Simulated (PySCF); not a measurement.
**Energy of Sn along an even scaling of the cell**

System: Sn (2 atoms in the cell).
Method: Kohn-Sham DFT of a periodic cell in Gaussian orbitals, r2SCAN, DZVP-MOLOPT-SR/GTH-PBE, no spin polarisation (PySCF 2.14.0).

The 7 runs differ only in the geometry, by an even scaling of the cell at fixed fractional positions. The structure derives from a Materials Project entry.

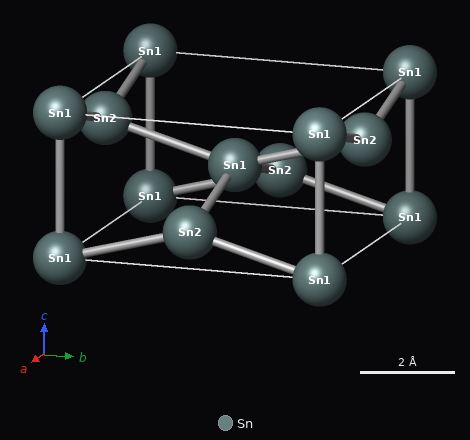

Figure 1. The structure of run 4 (ball-and-stick view of the cell 2 times as large as that of the calculation, set on its symmetry axes, seen slightly off an axis; atoms are numbered from 1 in the order of the input). An atom can appear more than once, as a periodic image.

**Input file of run 4**
```python
import json
import numpy as np
from pyscf.pbc import gto, scf, dft, df
from pyscf.pbc.tools import pyscf_ase
from ase.io import read

atoms = read('POSCAR')
cell = pyscf_ase.cell_from_ase(atoms)
cell.basis = 'DZVP-MOLOPT-SR-GTH-q4'
cell.pseudo = 'GTH-PBE-q4'
cell.ke_cutoff = 50  # hartree
cell.exp_to_discard = 0.02
cell.precision = 1e-08
cell.max_memory = 5880  # MB
cell.verbose = 4
cell.build()

res = {}
kpts = cell.make_kpts([7, 7, 7])
mf = dft.KRKS(cell, kpts, xc='r2scan')
mf = mf.multigrid_numint()
mf = mf.smearing(sigma=0.00183747, method='fermi')  # hartree
mf.conv_tol = 1e-07
mf.max_cycle = 60

atoms.calc = pyscf_ase.PySCF(method=mf)
print('ASE energy = %.8f eV' % atoms.get_potential_energy())
mf = atoms.calc.method_scan
res.update(converged=bool(mf.converged), e_tot=mf.e_tot, nelec=cell.nelectron, nao=cell.nao, mesh=list(map(int, cell.mesh)), a=cell.lattice_vectors().tolist(), coords=cell.atom_coords().tolist(),
           mo_energy=[np.real(x).tolist() for x in mf.mo_energy], mo_occ=[np.real(x).tolist() for x in mf.mo_occ])
res.update(e_free=mf.e_free, e_zero=mf.e_zero)
res.update(kpts=cell.get_scaled_kpts(kpts).tolist())
res['parts'] = {k: float(np.real(v)) for k, v in mf.scf_summary.items() if np.isscalar(v)}
json.dump(res, open('results.json', 'w'))
if not mf.converged:
    raise SystemExit('SCF not converged')

print('levels (eV)')
for i, kp in enumerate(res['kpts'][:40]):
    print('k %7.4f %7.4f %7.4f  ' % tuple(kp), ' '.join('%.3f' % (x * 27.211386) for x in res['mo_energy'][i][:9]))

# Mulliken populations
dm, s = np.asarray(mf.make_rdm1()), np.asarray(mf.get_ovlp())
sites = cell.aoslice_by_atom()[:, 2:]
tot = np.einsum('kij,kji->i', dm, s).real / len(kpts)
res['mulliken'] = [cell.atom_charge(i) - tot[a0:a1].sum() for i, (a0, a1) in enumerate(sites)]
print('Mulliken charges', np.round(res['mulliken'], 5))
res['done'] = True
json.dump(res, open('results.json', 'w'))
```

**File POSCAR of run 4**
```
Sn
1.0
   -2.9401404553      2.9401404553      1.5993019889
    2.9401404553     -2.9401404553      1.5993019889
    2.9401404553      2.9401404553     -1.5993019889
Sn
2
Direct
    0.0000000000      0.0000000000      0.0000000000
    0.7500000000      0.2500000000      0.5000000000
```

Command:
```bash
OMP_NUM_THREADS=4 python -u run.py > log
```

Run 5 differs from it as follows:
```diff
-   -2.9401404553      2.9401404553      1.5993019889
-    2.9401404553     -2.9401404553      1.5993019889
-    2.9401404553      2.9401404553     -1.5993019889
+   -2.9596121516      2.9596121516      1.6098937015
+    2.9596121516     -2.9596121516      1.6098937015
+    2.9596121516      2.9596121516     -1.6098937015
```

**Results, with one run withheld**

| run | volume per atom (Å³) | free energy per atom, from the lowest run given (meV) |
| --- | --- | --- |
| 1 | 25.991 | 50.48 |
| 2 | 26.544 | 31.46 |
| 3 | 27.097 | 17.40 |
| 4 | 27.650 | 7.77 |
| 5 | 28.203 | ? |
| 6 | 28.756 | 0.00 |
| 7 | 29.309 | 1.08 |

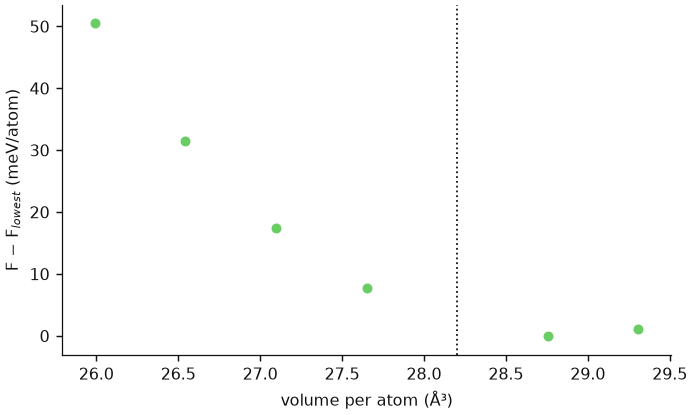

Figure 2. Free energy per atom of the runs given; the dotted line marks run 5.

Fit the runs given and predict run 5.

A cubic polynomial in V^(−2/3) (the Birch–Murnaghan form), fitted to the 6 runs given, misses them by under 0.01 meV per atom. With x = V^(−2/3) − 0.10972 Å⁻², it reads F = 9.7353 + 5817.7 x + 8.7591e+05 x² + 2.8445e+06 x³ (meV per atom). At run 5 it gives 2.11 meV per atom, and the run itself gives 2.11. The fit has its minimum at 28.836 Å³ per atom, where V d²F/dV² gives 47.3 GPa. Cell shape and fractional positions are held, so this is the stiffness under even scaling; the relaxed bulk modulus wasn't computed.

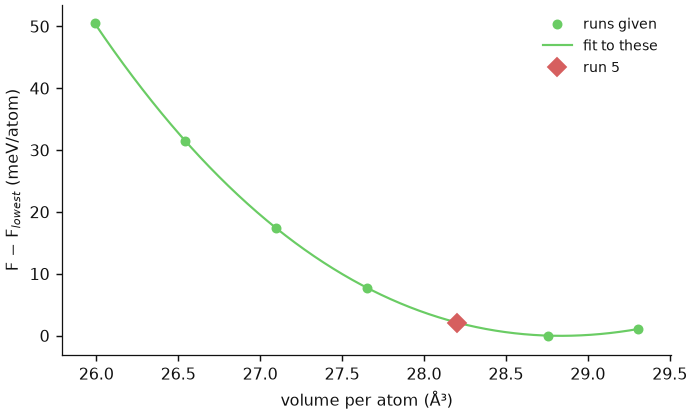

Figure 3. The fit and the withheld run.

**Output, shortened to warnings, some set-up lines, iterations and results (run 5)**
```
[...]
cycle= 1 E= -6.96760320055953  delta_E= -0.103  |g|= 0.284  |ddm|= 37.2
cycle= 2 E= -6.96772711252093  delta_E= -0.000124  |g|= 0.0157  |ddm|= 1.16
cycle= 3 E= -6.96772818428948  delta_E= -1.07e-06  |g|= 0.00221  |ddm|= 0.114
cycle= 4 E= -6.9677281642623  delta_E= 2e-08  |g|= 0.000151  |ddm|= 0.0198
    sigma = 0.00183747  Optimized mu = 0.220840077077  entropy = 0.187817273631
nelec by numeric integration = 8.000000000000014
    Total E(T) = -6.96772816484476  Free energy = -6.96807327345054  E0 = -6.96790071914765
Extra cycle  E= -6.96772816484476  delta_E= -5.82e-10  |g|= 0.000182  |ddm|= 0.00125
converged SCF energy = -6.96772816484476
ASE energy = -189.60154078 eV
levels (eV)
k  0.0000  0.0000  0.0000   -5.361 2.165 4.052 4.052 9.460 12.836 12.836 13.334 13.467
k -0.0000  0.0000  0.1429   -5.179 0.948 4.268 4.943 10.414 11.184 11.960 13.355 13.719
k -0.0000  0.0000  0.2857   -4.629 -0.830 4.910 6.039 9.168 10.235 13.024 13.143 13.439
k -0.0000  0.0000  0.4286   -3.707 -2.426 5.961 7.181 7.394 8.567 13.034 13.137 16.203
k -0.0000  0.0000  0.5714   -3.707 -2.426 5.961 7.181 7.394 8.567 13.034 13.137 16.203
k  0.0000 -0.0000  0.7143   -4.629 -0.830 4.910 6.039 9.168 10.235 13.024 13.143 13.439
k -0.0000  0.0000  0.8571   -5.179 0.948 4.268 4.943 10.414 11.184 11.960 13.355 13.719
k -0.0000  0.1429  0.0000   -4.960 1.804 4.090 5.201 10.195 10.241 10.753 11.961 12.640
k -0.0000  0.1429  0.1429   -4.591 0.339 4.165 6.519 9.024 10.265 10.940 11.944 12.347
k -0.0000  0.1429  0.2857   -3.853 -1.321 4.890 7.473 7.674 9.568 10.237 11.228 15.121
k -0.0000  0.1429  0.4286   -2.762 -2.742 5.936 6.128 8.776 8.806 9.738 10.808 18.601
k  0.0000  0.1429  0.5714   -3.853 -1.321 4.890 7.473 7.674 9.568 10.237 11.228 15.121
k -0.0000  0.1429  0.7143   -4.591 0.339 4.165 6.519 9.024 10.265 10.940 11.944 12.347
k -0.0000  0.1429  0.8571   -4.960 1.804 4.090 5.201 10.195 10.241 10.753 11.961 12.640
k -0.0000  0.2857  0.0000   -3.741 1.658 4.341 5.867 7.098 8.017 10.528 10.578 12.991
k -0.0000  0.2857  0.1429   -3.192 0.382 4.224 5.351 7.249 8.791 9.532 11.412 14.504
k -0.0000  0.2857  0.2857   -2.289 -1.057 4.333 5.546 6.773 7.731 10.779 11.844 15.257
k  0.0000  0.2857  0.4286   -2.289 -1.057 4.333 5.546 6.773 7.731 10.779 11.844 15.257
k -0.0000  0.2857  0.5714   -3.192 0.382 4.224 5.351 7.249 8.791 9.532 11.412 14.504
k -0.0000  0.2857  0.7143   -3.741 1.658 4.341 5.867 7.098 8.017 10.528 10.578 12.991
k -0.0000  0.2857  0.8571   -3.925 2.095 5.125 6.005 6.761 7.075 10.747 10.946 12.130
k -0.0000  0.4286  0.0000   -1.825 1.143 3.550 4.801 4.891 8.882 9.213 10.700 13.908
k -0.0000  0.4286  0.1429   -1.242 0.519 2.565 4.786 5.605 8.179 9.760 11.704 14.875
k  0.0000  0.4286  0.2857   -0.765 0.110 2.048 4.812 6.511 6.932 11.402 11.480 14.803
k -0.0000  0.4286  0.4286   -1.242 0.519 2.565 4.786 5.605 8.179 9.760 11.704 14.875
k -0.0000  0.4286  0.5714   -1.825 1.143 3.550 4.801 4.891 8.882 9.213 10.700 13.908
k -0.0000  0.4286  0.7143   -2.146 1.797 3.472 4.378 6.038 7.844 9.364 10.653 13.691
[...]
```

Timing: 7 timed runs behind this (inputs of 2 atoms) needed 4.7 to 7.5 min of wall time each (median 5.6 min), on 4 threads of Intel Xeon 6975P-C (Granite Rapids). The hosts were shared, so the times are rough.
